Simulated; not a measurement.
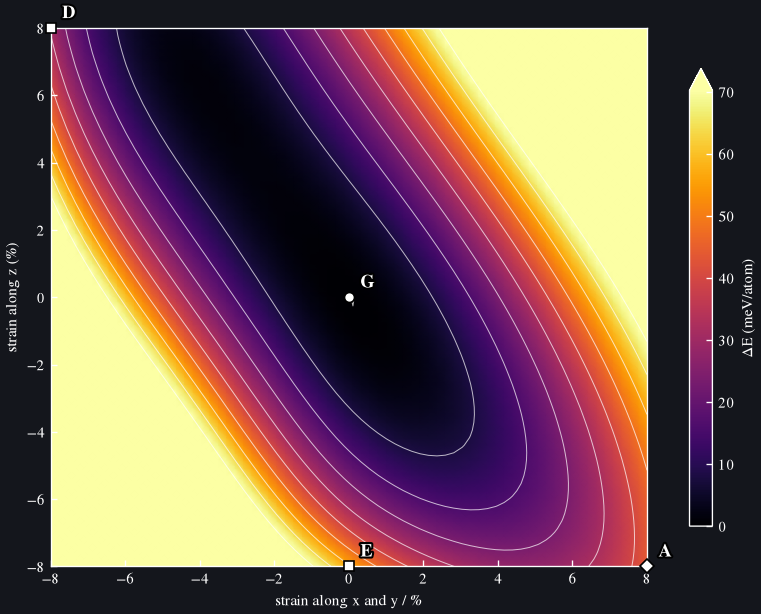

Ge (P6_3/mmc, No. 194; 4 atoms in the cell). 
- The cell is strained homogeneously, by one strain along x and y and another along z, with fractional coordinates fixed (x along [1 0 0], z along [0 0 1] of the conventional cell).
- Coordinates scanned: (1) strain along x and y; (2) strain along z.
- The grid has 5 × 5 points.
- Points are written as (first, second).
- Energies: meV/atom, counted from the lowest grid point.
- Method: DFT PBEsol, scalar-relativistic, plane waves, PAW. Settings: cutoff 420 eV, k-mesh 12×12×8 in the order of the run's cell vectors, gaussian smearing 0.15 eV, no spin polarisation.

In the figure: a smooth colour map with a few white contour lines, one colour for all values above the top of the scale, lettered points. Between grid points the surface is interpolated.

> Rank the lettered points by energy, lowest first.

G (0 meV/atom), D (31 meV/atom), A (44 meV/atom), E (57 meV/atom).
